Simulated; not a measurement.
## Electronic structure of GaN (slab) in real space

```cif
data_structure
_symmetry_space_group_name_H-M 'P 1'
_symmetry_Int_Tables_number 1
_cell_length_a 3.1807
_cell_length_b 4.4982
_cell_length_c 27.7229
_cell_angle_alpha 90.000
_cell_angle_beta 90.000
_cell_angle_gamma 90.000
_cell_volume 396.65
loop_
_atom_site_label
_atom_site_type_symbol
_atom_site_fract_x
_atom_site_fract_y
_atom_site_fract_z
_atom_site_occupancy
Ga1 Ga 0.50000 0.45599 0.27821 1
N1 N 0.00000 0.25571 0.26950 1
Ga2 Ga 0.00000 0.00316 0.32622 1
N2 N 0.50000 0.75820 0.32756 1
Ga3 Ga 0.50000 0.50456 0.38576 1
N3 N 0.00000 0.25434 0.38507 1
Ga4 Ga 0.00000 0.00643 0.44246 1
N4 N 0.50000 0.75613 0.44267 1
Ga5 Ga 0.50000 0.50545 0.50000 1
N5 N 0.00000 0.25552 0.50000 1
Ga6 Ga 0.00000 0.00643 0.55754 1
N6 N 0.50000 0.75613 0.55733 1
Ga7 Ga 0.50000 0.50456 0.61424 1
N7 N 0.00000 0.25434 0.61493 1
Ga8 Ga 0.00000 0.00316 0.67378 1
N8 N 0.50000 0.75820 0.67244 1
Ga9 Ga 0.50000 0.45599 0.72179 1
N9 N 0.00000 0.25571 0.73050 1
```

The calculation used DFT PBEsol, scalar-relativistic, plane waves, PAW.

The density is the valence pseudo-density of a PAW calculation; it isn't the true density close to the nuclei.

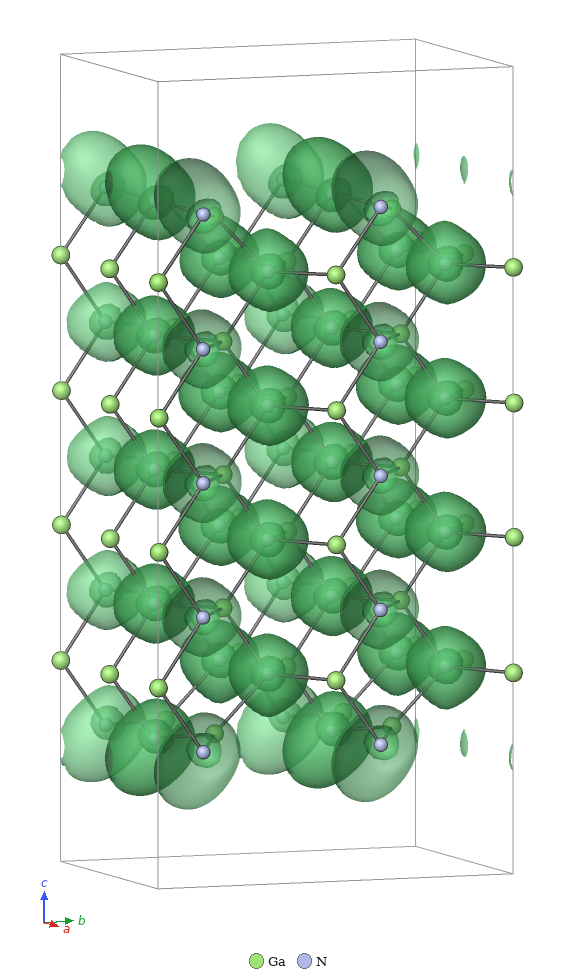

Figure 1. Isosurface of the ELF at 0.65 (green), seen slightly off an axis. Only the valence region is drawn (cores and ρ < 0.01 e/Å³ removed). Sticks mark near contacts.

> What do the ELF domains correspond to?

At this value the surface marks out nine regions wrapped around N (the valence shell of each), counted in one cell of 18 atoms. Counts are for one cell; the picture repeats the cell along the surface. Along the contacts the grid gives the following. Ga–N (1.84 Å): the ELF peaks at about 0.80 in the valence shell of N, 0.6 Å from its nucleus, and is about 0.50 at the midpoint. Ga–N (1.93 Å): the ELF peaks at about 0.85 in the valence shell of N, 0.7 Å from its nucleus, and is about 0.45 at the midpoint.

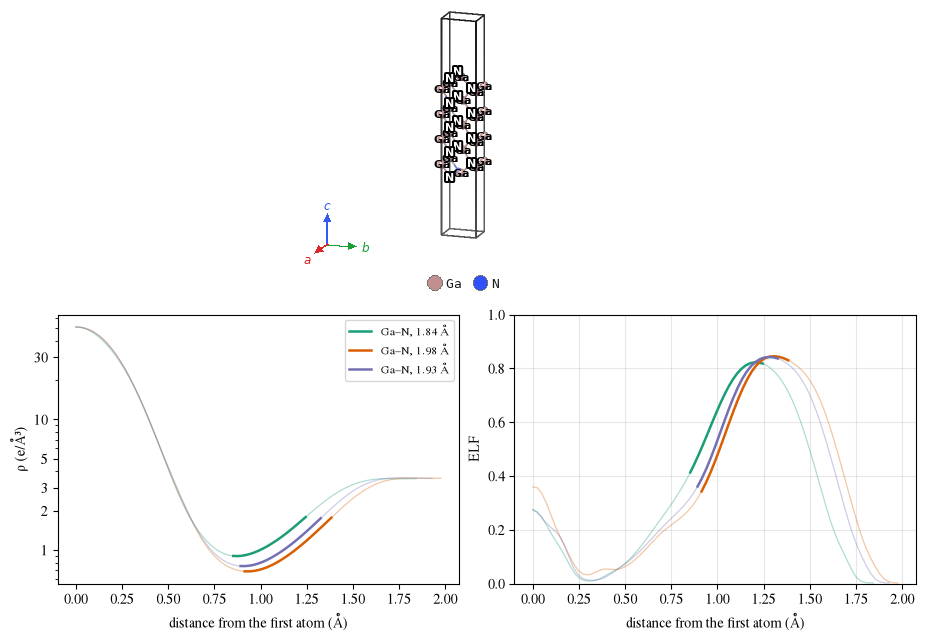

Figure 2. Valence charge density (pseudo) and ELF along straight lines between neighbouring atoms. Thin, pale parts lie inside the atomic spheres. The structure is drawn too.

> What can be read from the curves?

Ga–N (1.84 Å): ρ is about 0.92 e/Å³ halfway; the ELF peaks at about 0.80 in the valence shell of N, 0.6 Å from its nucleus, and is about 0.50 at the midpoint.
Ga–N (1.98 Å): the density is about 0.7 e/Å³ at the midpoint; the ELF peaks at about 0.85 in the valence shell of N, 0.7 Å from its nucleus, and is about 0.45 at the midpoint.
Ga–N (1.93 Å): ρ at the midpoint is about 0.77 e/Å³; the ELF peaks at about 0.85 in the valence shell of N, 0.7 Å from its nucleus, and is about 0.45 at the midpoint.

> Metal or insulator at this level of theory?

It is gapped, with a Kohn–Sham gap of 1.6 eV on the k-point mesh, an upper bound to the gap of this method.

The PBEsol relaxation behind this (18 atoms in its input) needed 6.4 min on 2 threads of Intel Xeon at 2.7 GHz, with a peak memory of 1.1 GiB. Command: `dft run input.yaml --threads 2 --pin off --max-ram 5120MiB --backend cpu --events-out ev --progress --plain --runs-dir out`. The host was shared, so the time is rough. The program was a development build.
